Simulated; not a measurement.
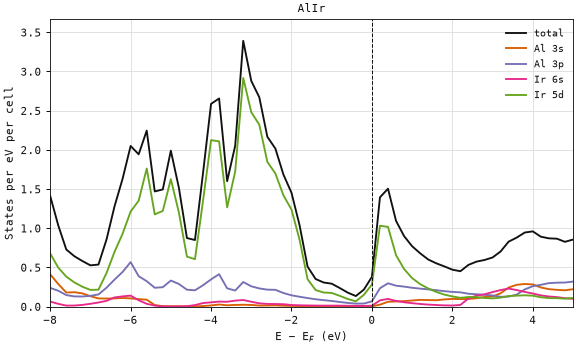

Density of states of AlIr, space group Pm-3m, 2 atoms in the cell. Computed with an electronic-structure code: DFT, PBE, PAW with the program's default frozen-core files, scalar-relativistic, no spin polarisation, 14×14×14 k mesh, 420 eV cutoff. Energies are counted from the Fermi level. The partial curves are projected on Löwdin-orthogonalised atomic shells.

It is a metal. The density of states at the Fermi level isn't well fixed here: it changes fast, and within 0.3 eV it runs from 0.17 to 1.4 per eV and cell. Over the range shown, the centre of the Ir 5d weight lies 3.3 eV below the Fermi level, and about 80 % of the shell is filled. The tallest peak in the window is at −3.2 eV; by projected weight it is Ir 5d (85 %).

The cell is at 5 GPa in this functional. Spin-orbit coupling is left out, which matters for Ir.

Cost: the run behind this (2 atoms in its input) needed 13 s of wall time on one thread of Intel Xeon Platinum 8581C (Emerald Rapids). The host was shared with other jobs. The program was a development build.
